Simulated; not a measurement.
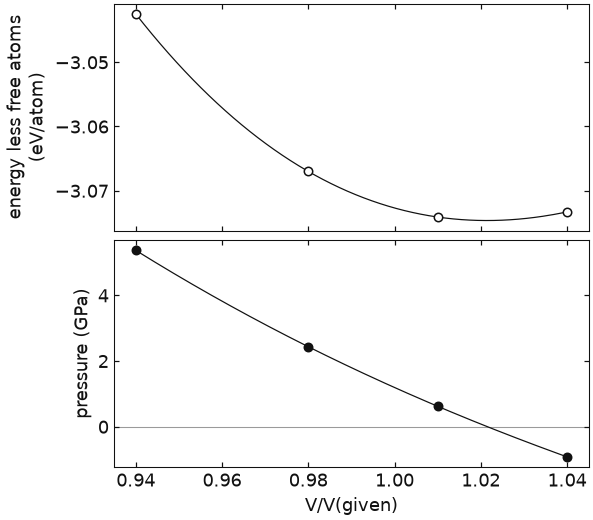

Plotted: energy less free atoms and pressure against V/V(given) for CdS, space group F-43m (No. 216).

Starting cell:
```cif
data_structure
_symmetry_space_group_name_H-M 'P 1'
_symmetry_Int_Tables_number 1
_cell_length_a 4.1620
_cell_length_b 4.1620
_cell_length_c 4.1620
_cell_angle_alpha 60.000
_cell_angle_beta 60.000
_cell_angle_gamma 60.000
_cell_volume 50.98
loop_
_atom_site_label
_atom_site_type_symbol
_atom_site_fract_x
_atom_site_fract_y
_atom_site_fract_z
_atom_site_occupancy
Cd1 Cd 0.00000 0.00000 0.00000 1
S1 S 0.75000 0.75000 0.75000 1
```

Method: periodic Kohn-Sham DFT of a crystal at fixed atoms, scaled to the stated factor times the given cell; pressure positive in compression, energy less spherical unpolarised free atoms. Level: PBE.

method all-electron LAPW; relativity scalar; k mesh 7×7×7; occupations Fermi–Dirac; smearing width 0.02 eV; basis error target 0.5 (meV/atom); nucleus Gaussian.

V(given) is 25.49 Å³/atom.

Where is the energy less free atoms lowest, and are there other minima?

Answer. The lowest computed point is at V/V(given) 1.01 (−3.0741 eV/atom), and no other minimum shows among the points.

Read off the course of the pressure.

Answer. It falls from 5.370 GPa at V/V(given) 0.94 to −0.922 GPa at 1.04, and changes sign near 1.02.

Timing: 4 timed runs behind this (inputs of 2 atoms) needed 9.7 to 10 s of wall time each, on one thread of Arm Neoverse V2. Launch command: `dft run input.yaml --threads 1 --pin off --max-ram 3072MiB --backend cpu --events-out ev --progress --plain --runs-dir out`. The hosts were shared with other jobs. The program was a development build.
